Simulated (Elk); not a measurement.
**Single-point calculation of ZnPt**

ZnPt (P4/mmm, 4 atoms in the cell), computed with DFT, LDA (Perdew-Wang), all-electron APW+lo, Dirac cores, scalar-relativistic bands, no spin polarisation (Elk 11.2.3 (patched build)).

The structure derives from an entry of the Crystallography Open Database.

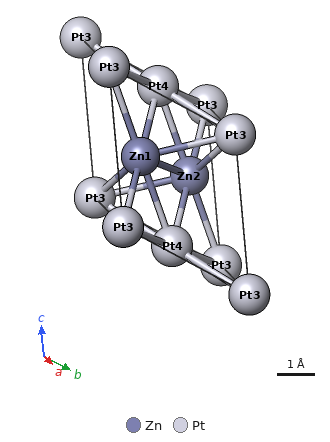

Fig. 1: The input geometry (ball-and-stick view of the reduced cell, seen slightly off an axis; atoms are numbered from 1 in the order of the input).

## Summary

- outcome: converged
- space group (tolerance 0.01 Å): P4/mmm (123)
- total energy: −40459.810133 hartree
- Fermi energy: 0.325203 hartree
- hardware: 1 thread of Intel Xeon (Granite Rapids), 64 GiB of memory available, shared host
- wall time: 26 s
- peak memory: 0.08 GiB

## Notes

Warnings of the run: core states of species 1 leak from the muffin-tin; core states of species 2 leak from the muffin-tin. Spin–orbit coupling is left out, which matters for Pt.

## The input (elk.in)
```
tasks
  0

xctype
  3

rgkmax
  7.0

gmaxvr
  12.0

lmaxapw
  8

lmaxo
  6

lmaxi
  3

nrmtscf
  1.5

nempty
  5

epspot
  1e-06

epsengy
  1e-05

maxscl
  120

lradstp
  4

swidth
  0.003

sppath
  './'

avec
  0.00000000000 5.41217562093 6.63293869744
  5.41217562093 0.00000000000 6.63293869744
  5.41217562093 5.41217562093 0.00000000000

atoms
  2
  'Zn.in'
  2
  0.250000000000 0.250000000000 0.250000000000   0.000 0.000 0.000
  0.750000000000 0.750000000000 0.750000000000   0.000 0.000 0.000
  'Pt.in'
  2
  0.000000000000 0.000000000000 0.000000000000   0.000 0.000 0.000
  0.500000000000 0.500000000000 0.500000000000   0.000 0.000 0.000

ngridk
  7 7 7
```

Launch command:
```bash
OMP_NUM_THREADS=1 elk
```

## Standard output
```
┌─────────────────────────────────┐
│ Elk code version 11.2.3 started │
└─────────────────────────────────┘

┌──────────────────┐
│ Current task : 0 │
└──────────────────┘

Info(findsymcrys): atomic basis shift (lattice) :
  0.7500000000      0.7500000000      0.7500000000
See GEOMETRY.OUT for new atomic positions

Warning(gndstate): core states of species 1 leak from the muffin-tin :   0.2777894056E-03

Warning(gndstate): core states of species 2 leak from the muffin-tin :   0.5254549491E-03

┌──────────────────┐
│ Elk code stopped │
└──────────────────┘
```

## INFO.OUT (set-up, first and last loops)
```
┌─────────────────────────┐
│ Elk code version 11.2.3 │
└─────────────────────────┘

All units are atomic (Hartree, Bohr, etc.)

┌─────────────────────────────────────────────────┐
│ Ground-state run starting from atomic densities │
└─────────────────────────────────────────────────┘

Lattice vectors :
   0.000000000       5.412175621       6.632938697
   5.412175621       0.000000000       6.632938697
   5.412175621       5.412175621       0.000000000

Reciprocal lattice vectors :
 -0.5804676111      0.5804676111      0.4736351106
  0.5804676111     -0.5804676111      0.4736351106
  0.5804676111      0.5804676111     -0.4736351106

Unit cell volume      :    388.5793706
Brillouin zone volume :   0.6383514726

Muffin-tin inner radius fraction :   0.1000000000E-01

Nuclei treated as point charges

Species : 1 (Zn)
 parameters loaded from : Zn.in
 name : zinc
 nuclear charge    :   -30.00000000
 electronic charge :    30.00000000
 atomic mass :    119233.3130
 muffin-tin radius :    2.200000000
 number of radial points in muffin-tin :    749
 inner part over the whole radius :   0.9801724905E-02
 number on inner part of muffin-tin    :    533
 approximate nuclear radius :   0.7484757725E-04
 number of mesh points to nuclear radius :    269
 atomic positions (lattice), magnetic fields (Cartesian) :
  1 :   0.00000000  0.00000000  0.00000000    0.00000000  0.00000000  0.00000000
  2 :   0.50000000  0.50000000  0.50000000    0.00000000  0.00000000  0.00000000

Species : 2 (Pt)
 parameters loaded from : Pt.in
 name : platinum
 nuclear charge    :   -78.00000000
 electronic charge :    78.00000000
 atomic mass :    355605.4401
 muffin-tin radius :    2.570000000
 number of radial points in muffin-tin :   1049
 inner part over the whole radius :   0.9665935492E-02
 number on inner part of muffin-tin    :    757
 approximate nuclear radius :   0.1029052813E-03
 number of mesh points to nuclear radius :    412
 atomic positions (lattice), magnetic fields (Cartesian) :
  1 :  -0.25000000 -0.25000000 -0.25000000    0.00000000  0.00000000  0.00000000
  2 :   0.25000000  0.25000000  0.25000000    0.00000000  0.00000000  0.00000000

Total number of atoms per unit cell :    4
Total muffin-tin volume :    231.4104940
 ratio of muffin-tin to unit cell volume :   0.5955295404

Spin treatment :
 spin-unpolarised

Number of Bravais lattice symmetries :   16
Number of crystal symmetries         :   32
Crystal has inversion symmetry
Real symmetric eigensolver will be used

k-point grid :      7     7     7
k-point offset :    0.000000000       0.000000000       0.000000000
k-point set is reduced with full crystal symmetry group
Total number of k-points :       40

Muffin-tin radius times maximum |G+k| :    7.000000000
 using average radius
Maximum |G+k| for APW functions       :    2.935010482
Maximum (1/2)|G+k|²                   :    4.307143265
Maximum |G| for potential and density :    12.00000000
Constant for pseudocharge density :    8
 order of it for each species :   15  15
 order of it for pair densities of each species (exact exchange by exxq0 0: 15) :    8  11
Radial integration step length :    4

G-vector grid sizes :     35    35    30
Number of G-vectors :    11501

Maximum angular momentum used for
 APW functions            :    8
 outer part of muffin-tin :    6
 inner part of muffin-tin :    3

Total nuclear charge    :   -216.0000000
Total core charge       :    120.0000000
Total valence charge    :    96.00000000
Total excess charge     :    0.000000000
Total electronic charge :    216.0000000

Effective Wigner radius, rₛ :   0.7544766324

Number of empty states         :     20
Total number of valence states :     69
Total number of core states    :    120

Third-order local-orbitals added for an l without core states : T
Total number of local-orbitals :    120

Exchange-correlation functional :      3     0     0
 Perdew-Wang/Ceperley-Alder, Phys. Rev. B 45, 13244 (1992)
 gradient requirement :    0
 local density approximation (LDA)

Smearing type :    3
 Fermi-Dirac
Smearing width :   0.3000000000E-02
Effective electronic temperature (K) :    947.3250744

Mixing type :    3
 Broyden mixing, J. Phys. A: Math. Gen. 17, L317 (1984)

Kohn-Sham potential initialised from atomic data

┌──────────────────────────────┐
│ Self-consistent loop started │
└──────────────────────────────┘

┌─────────────────┐
│ Loop number : 1 │
└─────────────────┘

Energies :
 Fermi                       :     0.19540611177766
 sum of occupied eigenvalues :     -24719.788511542
 electron kinetic            :      45815.505579805
 core electron kinetic       :      43753.794655689
 Coulomb                     :     -85445.220108081
 Coulomb potential           :     -69448.039510155
 nuclear-nuclear             :     -4052.5826173667
 electron-nuclear            :     -93440.073164903
 Hartree                     :      12047.435674189
 Madelung                    :     -50721.200353003
 xc potential                :     -1087.2545811917
 exchange                    :     -809.15682537221
 correlation                 :     -21.641148212132
 electron entropic           :    -0.87238854967028E-03
 total energy                :     -40460.513374248

Charges :
 core                        :    120.0000000
 valence                     :    96.00000000
 interstitial                :    5.662824817
 muffin-tins (core leakage)
  species : 1 (Zn)
   atom 1                    :    28.55625304     (  0.2938580879E-03)
   atom 2                    :    28.55625304     (  0.2938580879E-03)
  species : 2 (Pt)
   atom 1                    :    76.61233455     (  0.5750222542E-03)
   atom 2                    :    76.61233455     (  0.5750222542E-03)
 total in muffin-tins        :    210.3371752
 total calculated charge     :    215.9968434
 total charge                :    216.0000000
 error                       :   0.3156619916E-02

┌─────────────────┐
│ Loop number : 2 │
└─────────────────┘

Energies :
 Fermi                       :     0.19615839842549
 sum of occupied eigenvalues :     -24719.915667522
 electron kinetic            :      45815.732550281
 core electron kinetic       :      43754.028019920
 Coulomb                     :     -85445.777838313
 Coulomb potential           :     -69447.625339259
 nuclear-nuclear             :     -4052.5826173667
 electron-nuclear            :     -93441.616710596
 Hartree                     :      12048.421489650
 Madelung                    :     -50721.965168683
 xc potential                :     -1088.0228785440
 exchange                    :     -809.18772813311
 correlation                 :     -21.641903001258
 electron entropic           :    -0.87078818243876E-03
 total energy                :     -40460.875789955

Charges :
 core                        :    120.0000000
 valence                     :    96.00000000
 interstitial                :    5.652181739
 muffin-tins (core leakage)
  species : 1 (Zn)
   atom 1                    :    28.55606530     (  0.2934568335E-03)
   atom 2                    :    28.55606530     (  0.2934568335E-03)
  species : 2 (Pt)
   atom 1                    :    76.61784383     (  0.5738419690E-03)
   atom 2                    :    76.61784383     (  0.5738419690E-03)
 total in muffin-tins        :    210.3478183
 total calculated charge     :    215.9968475
 total charge                :    216.0000000
 error                       :   0.3152464642E-02

RMS change in Kohn-Sham potential (target) :   0.1110807640     (  0.1000000000E-05)
Absolute change in total energy (target)   :   0.3624157063     (  0.1000000000E-04)

[... loops left out ...]

┌──────────────────┐
│ Loop number : 16 │
└──────────────────┘

Energies :
 Fermi                       :     0.32520262465122
 sum of occupied eigenvalues :     -24701.974185765
 electron kinetic            :      45834.993259159
 core electron kinetic       :      43756.748810844
 Coulomb                     :     -85462.936983851
 Coulomb potential           :     -69433.083468342
 nuclear-nuclear             :     -4052.5826173667
 electron-nuclear            :     -93491.071157135
 Hartree                     :      12080.716790651
 Madelung                    :     -50746.395249680
 xc potential                :     -1103.8839765822
 exchange                    :     -810.19763028345
 correlation                 :     -21.667854632472
 electron entropic           :    -0.92482591629991E-03
 total energy                :     -40459.810134433

Charges :
 core                        :    120.0000000
 valence                     :    96.00000000
 interstitial                :    5.276379411
 muffin-tins (core leakage)
  species : 1 (Zn)
   atom 1                    :    28.58067036     (  0.2777894055E-03)
   atom 2                    :    28.58067036     (  0.2777894055E-03)
  species : 2 (Pt)
   atom 1                    :    76.78113993     (  0.5254549288E-03)
   atom 2                    :    76.78113993     (  0.5254549288E-03)
 total in muffin-tins        :    210.7236206
 total calculated charge     :    215.9970233
 total charge                :    216.0000000
 error                       :   0.2976718921E-02

RMS change in Kohn-Sham potential (target) :   0.3594803786E-07 (  0.1000000000E-05)
Absolute change in total energy (target)   :   0.7586386346E-05 (  0.1000000000E-04)

Convergence targets achieved

┌──────────────────┐
│ Loop number : 17 │
└──────────────────┘

Energies :
 Fermi                       :     0.32520263218362
 sum of occupied eigenvalues :     -24701.974183382
 electron kinetic            :      45834.993260783
 core electron kinetic       :      43756.748810727
 Coulomb                     :     -85462.936984191
 Coulomb potential           :     -69433.083469759
 nuclear-nuclear             :     -4052.5826173667
 electron-nuclear            :     -93491.071156193
 Hartree                     :      12080.716789369
 Madelung                    :     -50746.395249311
 xc potential                :     -1103.8839744054
 exchange                    :     -810.19763026408
 correlation                 :     -21.667854629538
 electron entropic           :    -0.92482583921905E-03
 total energy                :     -40459.810133127

Charges :
 core                        :    120.0000000
 valence                     :    96.00000000
 interstitial                :    5.276379481
 muffin-tins (core leakage)
  species : 1 (Zn)
   atom 1                    :    28.58067027     (  0.2777894056E-03)
   atom 2                    :    28.58067027     (  0.2777894056E-03)
  species : 2 (Pt)
   atom 1                    :    76.78113999     (  0.5254549491E-03)
   atom 2                    :    76.78113999     (  0.5254549491E-03)
 total in muffin-tins        :    210.7236205
 total calculated charge     :    215.9970233
 total charge                :    216.0000000
 error                       :   0.2976718987E-02

┌──────────────────────────────┐
│ Self-consistent loop stopped │
└──────────────────────────────┘

Warning : core states of species 1 leak from the muffin-tin :   0.2777894056E-03

Warning : core states of species 2 leak from the muffin-tin :   0.5254549491E-03

Wrote STATE.OUT
```

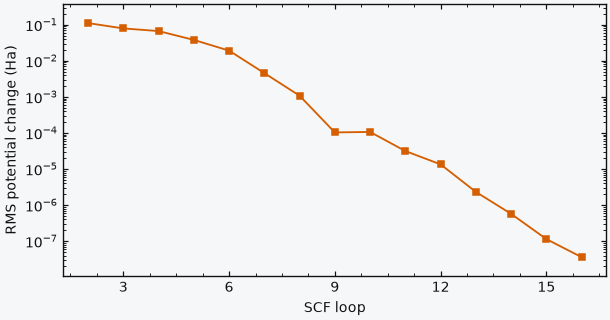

Fig. 2: Convergence of the self-consistent field: RMS potential change against the SCF loop. The residual falls almost steadily, with no more than small rises.
